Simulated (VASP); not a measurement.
# Core levels calculation of Mo3Si (part 1 of 2)

The run: core levels calculation of Mo3Si (8 atoms in the cell). Method and program: Kohn-Sham DFT of a periodic cell, PBEsol with D4, VASP PAW PBE potentials, recommended, no spin polarisation (VASP 6.6.1).

The structure derives from an entry of the Crystallography Open Database.

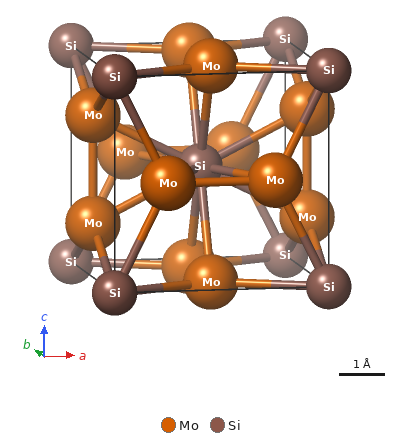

The input geometry (ball-and-stick view of the cell of the calculation, seen slightly off an axis).

### Summary

```tsv
quantity	value
outcome	converged
space group (tolerance 0.01 Å)	Pm-3n (223)
electrons treated	92
free energy	−87.8504 eV
dispersion energy	−2.7824 eV
Fermi energy of the self-consistent step	12.659 eV
gap on the k-point mesh	none (metallic)
pressure	−7.45 GPa
largest force (length of the vector)	under 0.001 eV/Å
hardware	1 thread of AMD EPYC 7571, 128 GiB of memory available, shared host
```

The cell is under a tension of 7.4 GPa at this level, so it is not at its volume of zero pressure.

### INCAR
```
SYSTEM = SiMo3
  ALGO = Fast
  EDIFF = 1E-7
  ENCUT = 520
  GGA = PS
  ICORELEVEL = 1
  ISIF = 2
  ISMEAR = 1
  IVDW = 13
  LASPH = .TRUE.
  LCHARG = .FALSE.
  LREAL = .FALSE.
  LWAVE = .FALSE.
  NELM = 80
  PREC = Accurate
  SIGMA = 0.1
```

### KPOINTS
```
k-points
0
G
  6 6 6
  0 0 0
```

### POSCAR
```
SiMo3
1.0
    4.8890000000      0.0000000000      0.0000000000
    0.0000000000      4.8890000000      0.0000000000
    0.0000000000      0.0000000000      4.8890000000
Mo Si
6 2
Direct
    0.0000000000      0.5000000000      0.2500000000
    0.0000000000      0.5000000000      0.7500000000
    0.5000000000      0.2500000000      0.0000000000
    0.7500000000      0.0000000000      0.5000000000
    0.5000000000      0.7500000000      0.0000000000
    0.2500000000      0.0000000000      0.5000000000
    0.5000000000      0.5000000000      0.5000000000
    0.0000000000      0.0000000000      0.0000000000
```

Command:
```bash
cat potpaw_PBE.64/Mo_sv/POTCAR potpaw_PBE.64/Si/POTCAR > POTCAR
mpirun -np 1 vasp_std > vasp.out
```

### OSZICAR
```
N       E                     dE             d eps       ncg     rms          rms(c)
DAV:   1     0.110676418442E+04    0.11068E+04   -0.56496E+04  2224   0.172E+03
DAV:   2    -0.371106151027E+02   -0.11439E+04   -0.11148E+04  2347   0.531E+02
DAV:   3    -0.885229298704E+02   -0.51412E+02   -0.49666E+02  2882   0.987E+01
DAV:   4    -0.896516412772E+02   -0.11287E+01   -0.11114E+01  2648   0.121E+01
DAV:   5    -0.896749677635E+02   -0.23326E-01   -0.23256E-01  2645   0.174E+00    0.458E+01
RMM:   6    -0.852976425357E+02    0.43773E+01   -0.13029E+01  2220   0.158E+01    0.143E+01
RMM:   7    -0.851438101053E+02    0.15383E+00   -0.50695E+00  2431   0.742E+00    0.256E+00
RMM:   8    -0.850776670639E+02    0.66143E-01   -0.91547E-01  2349   0.405E+00    0.227E+00
RMM:   9    -0.850634443062E+02    0.14223E-01   -0.18865E-01  2648   0.162E+00    0.413E-01
RMM:  10    -0.850687402605E+02   -0.52960E-02   -0.64050E-02  2783   0.635E-01    0.416E-01
RMM:  11    -0.850677067186E+02    0.10335E-02   -0.11263E-02  2609   0.407E-01    0.141E-01
RMM:  12    -0.850678953088E+02   -0.18859E-03   -0.30759E-03  2801   0.163E-01    0.546E-02
RMM:  13    -0.850679469260E+02   -0.51617E-04   -0.62459E-04  2972   0.699E-02    0.121E-02
RMM:  14    -0.850679601584E+02   -0.13232E-04   -0.13682E-04  2893   0.344E-02    0.224E-02
RMM:  15    -0.850679614554E+02   -0.12969E-05   -0.55004E-05  2716   0.228E-02    0.788E-03
RMM:  16    -0.850679631992E+02   -0.17438E-05   -0.16815E-05  2984   0.105E-02    0.264E-03
RMM:  17    -0.850679635415E+02   -0.34230E-06   -0.38481E-06  2429   0.474E-03    0.328E-03
RMM:  18    -0.850679637954E+02   -0.25398E-06   -0.13797E-06  1983   0.220E-03    0.443E-03
RMM:  19    -0.850679635642E+02    0.23126E-06   -0.99572E-07  2226   0.338E-03    0.124E-03
RMM:  20    -0.850679635557E+02    0.85074E-08   -0.34827E-07  1939   0.157E-03
   1 F= -.87850379E+02 E0= -.87850103E+02  d E =-.827229E-03
```

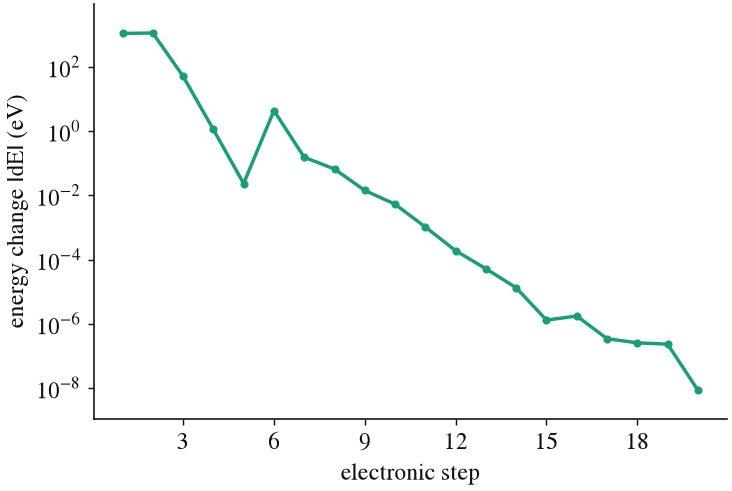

Convergence of the self-consistent field: energy change |dE| against the electronic step. It takes 20 electronic steps. The density is held fixed in the first few steps, and dE rises again when its update begins.

### Parts of OUTCAR
```
SYSTEM = SiMo3
   EDIFF = 1E-7
   ENCUT = 520
   GGA = PS
   ISIF = 2
   ISMEAR = 1
   IVDW = 13
   LASPH = .TRUE.
   LREAL = .FALSE.
   NELM = 80
   PREC = Accurate

 ion  position               nearest neighbor table
   1  0.000  0.500  0.250-   2 2.44   2 2.44   8 2.73   7 2.73   8 2.73   7 2.73   4 2.99   5 2.99
                             4 2.99   6 2.99   6 2.99   3 2.99   5 2.99   3 2.99
   2  0.000  0.500  0.750-   1 2.44   1 2.44   8 2.73   7 2.73   8 2.73   7 2.73   4 2.99   5 2.99
                             4 2.99   6 2.99   6 2.99   3 2.99   5 2.99   3 2.99
   3  0.500  0.250  0.000-   5 2.44   5 2.44   8 2.73   7 2.73   7 2.73   8 2.73   4 2.99   4 2.99
                             6 2.99   1 2.99   6 2.99   1 2.99   2 2.99   2 2.99
   4  0.750  0.000  0.500-   6 2.44   6 2.44   8 2.73   8 2.73   7 2.73   7 2.73   3 2.99   3 2.99
                             5 2.99   5 2.99   1 2.99   2 2.99   1 2.99   2 2.99
   5  0.500  0.750  0.000-   3 2.44   3 2.44   8 2.73   7 2.73   7 2.73   8 2.73   1 2.99   4 2.99
                             6 2.99   4 2.99   6 2.99   1 2.99   2 2.99   2 2.99
   6  0.250  0.000  0.500-   4 2.44   4 2.44   8 2.73   8 2.73   7 2.73   7 2.73   3 2.99   3 2.99
                             5 2.99   1 2.99   1 2.99   2 2.99   5 2.99   2 2.99
   7  0.500  0.500  0.500-   1 2.73   2 2.73   3 2.73   4 2.73   5 2.73   6 2.73   3 2.73   5 2.73
                             4 2.73   6 2.73   1 2.73   2 2.73
   8  0.000  0.000  0.000-   1 2.73   2 2.73   3 2.73   4 2.73   5 2.73   6 2.73   4 2.73   6 2.73
                             1 2.73   2 2.73   3 2.73   5 2.73

  LATTYP: Found a simple cubic cell.
 ALAT       =     4.8890000000

  Lattice vectors:

 A1 = (   4.8890000000,   0.0000000000,   0.0000000000)
 A2 = (   0.0000000000,   4.8890000000,   0.0000000000)
 A3 = (   0.0000000000,   0.0000000000,   4.8890000000)

Analysis of symmetry for initial positions (statically):
=====================================================================
 Subroutine PRICEL returns:
 Original cell was already a primitive cell.

 Routine SETGRP: Setting up the symmetry group for a
 simple cubic supercell.

 Subroutine GETGRP returns: Found 48 space group operations
 (whereof 24 operations were pure point group operations)
 out of a pool of 48 trial point group operations.

The static configuration has the point symmetry T_h .
 The point group associated with its full space group is O_h .

Analysis of symmetry for dynamics (positions and initial velocities):
=====================================================================
 Subroutine PRICEL returns:
 Original cell was already a primitive cell.

 Routine SETGRP: Setting up the symmetry group for a
 simple cubic supercell.

 Subroutine GETGRP returns: Found 48 space group operations
 (whereof 24 operations were pure point group operations)
 out of a pool of 48 trial point group operations.

The dynamic configuration has the point symmetry T_h .
 The point group associated with its full space group is O_h .

 Subroutine INISYM returns: Found 48 space group operations
 (whereof 24 operations are pure point group operations),
 and found     1 'primitive' translations

----------------------------------------------------------------------------------------

                                     Primitive cell

  volume of cell :     116.8584

  direct lattice vectors                    reciprocal lattice vectors
     4.889000000  0.000000000  0.000000000     0.204540806  0.000000000  0.000000000
     0.000000000  4.889000000  0.000000000     0.000000000  0.204540806  0.000000000
     0.000000000  0.000000000  4.889000000     0.000000000  0.000000000  0.204540806

  length of vectors
     4.889000000  4.889000000  4.889000000     0.204540806  0.204540806  0.204540806

  position of ions in fractional coordinates (direct lattice)
     0.000000000  0.500000000  0.250000000
     0.000000000  0.500000000  0.750000000
     0.500000000  0.250000000  0.000000000
     0.750000000  0.000000000  0.500000000
     0.500000000  0.750000000  0.000000000
     0.250000000  0.000000000  0.500000000
     0.500000000  0.500000000  0.500000000
     0.000000000  0.000000000  0.000000000

  ion indices of the primitive-cell ions
   primitive index   ion index
                 1           1
                 2           2
                 3           3
                 4           4
                 5           5
                 6           6
                 7           7
                 8           8

----------------------------------------------------------------------------------------

 KPOINTS: k-points

Automatic generation of k-mesh.
 Grid dimensions read from file:
 generate k-points for:    6    6    6

 Generating k-lattice:

  Cartesian coordinates                     Fractional coordinates (reciprocal lattice)
     0.034090134  0.000000000  0.000000000     0.166666667  0.000000000  0.000000000
     0.000000000  0.034090134  0.000000000     0.000000000  0.166666667  0.000000000
     0.000000000  0.000000000  0.034090134     0.000000000  0.000000000  0.166666667

  Length of vectors
     0.034090134  0.034090134  0.034090134

  Shift w.r.t. Gamma in fractional coordinates (k-lattice)
     0.000000000  0.000000000  0.000000000

 Subroutine IBZKPT returns following result:
 ===========================================

 Found     20 irreducible k-points:

 Following reciprocal coordinates:
            Coordinates               Weight
  0.000000  0.000000  0.000000      1.000000
  0.166667  0.000000  0.000000      6.000000
  0.333333  0.000000  0.000000      6.000000
  0.500000  0.000000  0.000000      3.000000
  0.166667  0.166667  0.000000     12.000000
  0.333333  0.166667  0.000000     24.000000
  0.500000  0.166667  0.000000     12.000000
  0.333333  0.333333  0.000000     12.000000
  0.500000  0.333333  0.000000     12.000000
  0.500000  0.500000  0.000000      3.000000
  0.166667  0.166667  0.166667      8.000000
  0.333333  0.166667  0.166667     24.000000
  0.500000  0.166667  0.166667     12.000000
  0.333333  0.333333  0.166667     24.000000
  0.500000  0.333333  0.166667     24.000000
  0.500000  0.500000  0.166667      6.000000
  0.333333  0.333333  0.333333      8.000000
  0.500000  0.333333  0.333333     12.000000
  0.500000  0.500000  0.333333      6.000000
  0.500000  0.500000  0.500000      1.000000
   k-points           NKPTS =     20   k-points in BZ     NKDIM =     20   number of bands    NBANDS=     55
   number of dos      NEDOS =    301   number of ions     NIONS =      8
   total plane-waves  NPLWV =  46656
   dimension x,y,z NGX =    36 NGY =   36 NGZ =   36
   dimension x,y,z NGXF=    72 NGYF=   72 NGZF=   72
   ions per type =               6   2
   NGX,Y,Z   is equivalent  to a cutoff of  12.24, 12.24, 12.24 a.u.
   NGXF,Y,Z  is equivalent  to a cutoff of  24.48, 24.48, 24.48 a.u.
 SYSTEM =  SiMo3
   PREC   = accura    normal or accurate (medium, high low for compatibility)
   ISTART =      0    job   : 0-new  1-cont  2-samecut
   ICHARG =      2    charge: 1-file 2-atom 10-const
   ISPIN  =      1    spin polarized calculation?
   LNONCOLLINEAR =      F non collinear calculations
   LSORBIT =      F    spin-orbit coupling
   LASPH  =      T    aspherical Exc in radial PAW
   ENCUT  =  520.0 eV  38.22 Ry    6.18 a.u.   9.09  9.09  9.09*2*pi/ulx,y,z
   NELM   =     80;   NELMIN=  2; NELMDL= -5     # of ELM steps
   EDIFF  = 0.1E-06   stopping-criterion for ELM
   LREAL  =      F    real-space projection
   EDIFFG = 0.1E-05   stopping-criterion for IOM
   NSW    =      0    number of steps for IOM
   IBRION =     -1    ionic relax: 0-MD 1-quasi-New 2-CG
   NFREE  =      0    steps in history (QN), initial steepest desc. (CG)
   ISIF   =      2    stress and relaxation
   ISYM   =      2    0-nonsym 1-usesym 2-fastsym
   POTIM  = 0.5000    time-step for ionic-motion
   TEBEG  =    0.0;   TEEND  =   0.0 temperature during run
   PSTRESS=    0.0 pullay stress
   NELECT =      92.0000    total number of electrons
   NUPDOWN=      -1.0000    fix difference up-down
   EMIN   =  10.00;   EMAX   =-10.00  energy-range for DOS
   EFERMI =   0.00;   METHOD = LEGACY
   ISMEAR =     1;   SIGMA  =   0.10  broadening in eV -4-tet -1-fermi 0-gaus
   EFERMI_NEDOS =   21; number of points for ismear=-14 and -15
   IALGO  =     68    algorithm
   IMIX   =      4    mixing-type and parameters
     AMIX     =   0.40;   BMIX     =  1.00
     AMIX_MAG =   1.60;   BMIX_MAG =  1.00
  volume/ion in A,a.u.               =      14.61        98.57
  Fermi-wavevector in a.u.,A,eV,Ry     =   1.511648  2.856601 31.090405  2.285080
  Thomas-Fermi vector in A             =   2.621677
   LORBIT       =      0    0 simple, 1 ext, 2 COOP (PROOUT), +10 PAW based schemes
   GGA     = PS    functional components
   LHFCALC =     F    Hartree Fock is set to
   AEXX    =    0.0000 exact exchange contribution
   IVDW    =    13    specifies the selected vdW correction
   VDW_S6         =  1.00000000  s6, scaling of the dipole-dipole dispersion
   VDW_S8         =  1.71885698  s8, scaling of the dipole-quadrupole dispersion
   VDW_A1         =  0.47901421  a1, scaling of the critical radii
   VDW_A2         =  5.96771589  a2, offset of the critical radii
   VDW_S9         =  1.00000000  s9, scaling of the three-body dispersion
   VDW_RADIUS     = 31.75063494  two-body interaction cutoff (in Angstroms)
   VDW_CNRADIUS   = 15.87531747  CN, coordination number cutoff (in Angstroms)
   LEPSILON=     F    determine dielectric tensor
   LRPA    =     F    only Hartree local field effects (RPA)
 non-spin polarized calculation
 RMM-DIIS sequential band-by-band and
 Methfessel and Paxton  Order N= 1 SIGMA  =   0.10
  energy-cutoff  :      520.00
  volume of cell :      116.86
 maximum number of plane-waves:      3178
   NGX = 19   NGY = 19   NGZ = 19

 number of electron      91.9999979 magnetization

 Free energy of the ion-electron system (eV)
  ---------------------------------------------------
  ext. energy  EPLUGINS =         0.00000000
  ---------------------------------------------------
  free energy    TOTEN  =       -85.06796356 eV

  energy without entropy =      -85.06713633  energy(sigma->0) =      -85.06768781
```
